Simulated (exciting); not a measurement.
**Energy of Sn along an even scaling of the cell**

System: Sn (1 atom in the cell).
Method: Kohn-Sham DFT of a periodic cell, PBEsol, all-electron LAPW+lo, shipped species files, no spin polarisation (exciting sodium).

The 7 runs differ only in the geometry, by an even scaling of the cell at fixed fractional positions. The structure derives from a Materials Project entry.

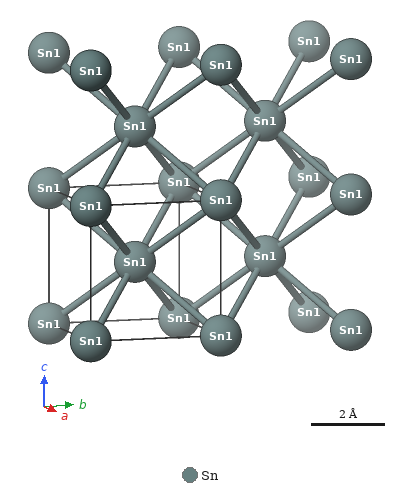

Figure 1. The structure of run 4 (ball-and-stick view of the cell 2 times as large as that of the calculation, set on its symmetry axes, repeated 1 × 2 × 2, seen slightly off an axis; atoms are numbered from 1 in the order of the input). An atom can appear more than once, as a periodic image.

**Input of run 4**
```
<input>
  <title>Sn</title>
  <structure speciespath="./" tshift="false">
    <crystal scale="1">
      <basevect>-3.580373039812 3.580373039812 3.580373039812</basevect>
      <basevect>3.580373039812 -3.580373039812 3.580373039812</basevect>
      <basevect>3.580373039812 3.580373039812 -3.580373039812</basevect>
    </crystal>
    <species speciesfile="Sn.xml" rmt="2.3">
      <atom coord="0.000000000000 0.000000000000 0.000000000000"/>
    </species>
  </structure>
  <groundstate do="fromscratch" ngridk="10 10 10" rgkmax="9" gmaxvr="14" lmaxapw="10" lmaxmat="10" lmaxvr="8" xctype="GGA_PBE_SOL" stype="Fermi Dirac" swidth="0.00183747" nempty="8" ValenceRelativity="iora*" epsengy="1e-05" epspot="1e-05" maxscl="60" tforce="true" outputlevel="normal"/>
</input>
```

Command:
```bash
OMP_NUM_THREADS=1 exciting_smp
```

Run 5 has the same physical settings and fractional positions; its lattice vectors (Å) are:
```
  -1.907200    1.907200    1.907200
   1.907200   -1.907200    1.907200
   1.907200    1.907200   -1.907200
```

**Results, with one run withheld**

| run | volume per atom (Å³) | free energy per atom, from the lowest run given (meV) |
| --- | --- | --- |
| 1 | 25.573 | 0.87 |
| 2 | 26.117 | 0.00 |
| 3 | 26.661 | 2.47 |
| 4 | 27.205 | 9.12 |
| 5 | 27.749 | ? |
| 6 | 28.293 | 29.11 |
| 7 | 28.837 | 42.25 |

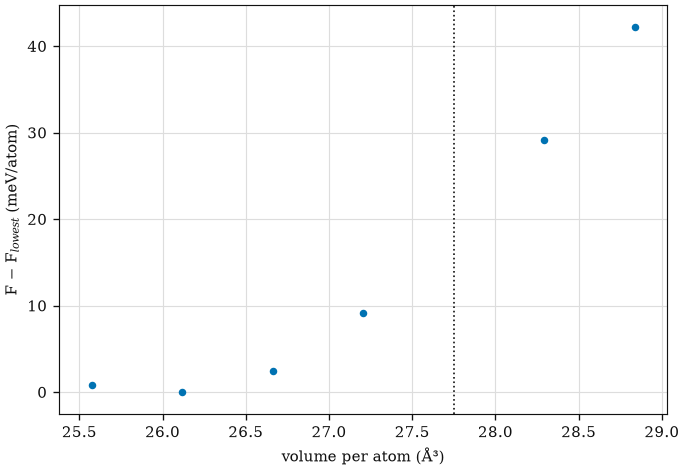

Figure 2. Free energy per atom of the runs given; the dotted line marks run 5.

Fit the runs given and predict run 5.

A cubic polynomial in V^(−2/3) (the Birch–Murnaghan form), fitted to the 6 runs given, misses them by at most 0.26 meV per atom. With x = V^(−2/3) − 0.11091 Å⁻², it reads F = 7.1758 − 4711.7 x + 7.0426e+05 x² + 1.2281e+07 x³ (meV per atom). At run 5 it gives 17.92 meV per atom, and the run itself gives 17.29. The fit has its minimum at 25.979 Å³ per atom, where V d²F/dV² gives 58.3 GPa: the bulk modulus at this level, since symmetry fixes the shape and the positions.

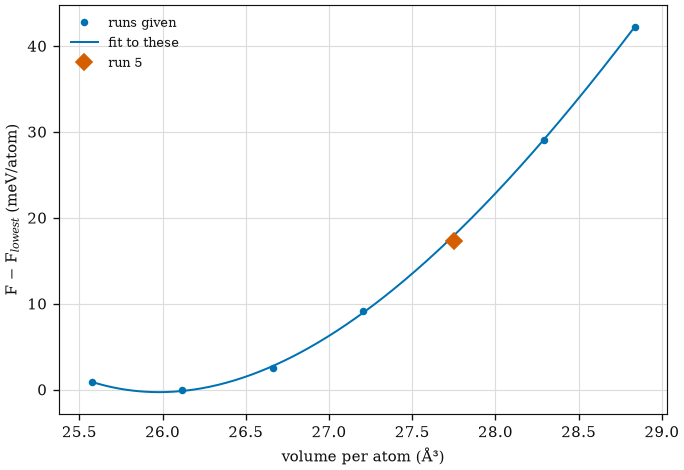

Figure 3. The fit and the withheld run.

**Some lines of the output (run 5)**
```
[...]
 DOS at Fermi energy (states/Ha/cell)       :        24.68125772
 Absolute change in total energy   (target) :  0.156532E-03  ( 0.100000E-04)
 Total energy                               :     -6176.34733018
 Fermi energy                               :         0.24573454
 DOS at Fermi energy (states/Ha/cell)       :        24.68125479
 Absolute change in total energy   (target) :  0.161515E-04  ( 0.100000E-04)
 Total energy                               :     -6176.34733028
 DOS at Fermi energy (states/Ha/cell)       :        24.68125495
 Absolute change in total energy   (target) :  0.997316E-07  ( 0.100000E-04)
 Total energy                               :     -6176.34732964
 DOS at Fermi energy (states/Ha/cell)       :        24.68125519
 Absolute change in total energy   (target) :  0.645188E-06  ( 0.100000E-04)
 Total energy                               :     -6176.34733024
 DOS at Fermi energy (states/Ha/cell)       :        24.68125501
```

Wall time of the runs: PBEsol equation of state (6 runs), 16 to 18 s each; PBEsol single point, 19 s. They ran on one thread of Intel Xeon 6975P-C (Granite Rapids). This isn't a like-for-like benchmark. The hosts were shared with other jobs.
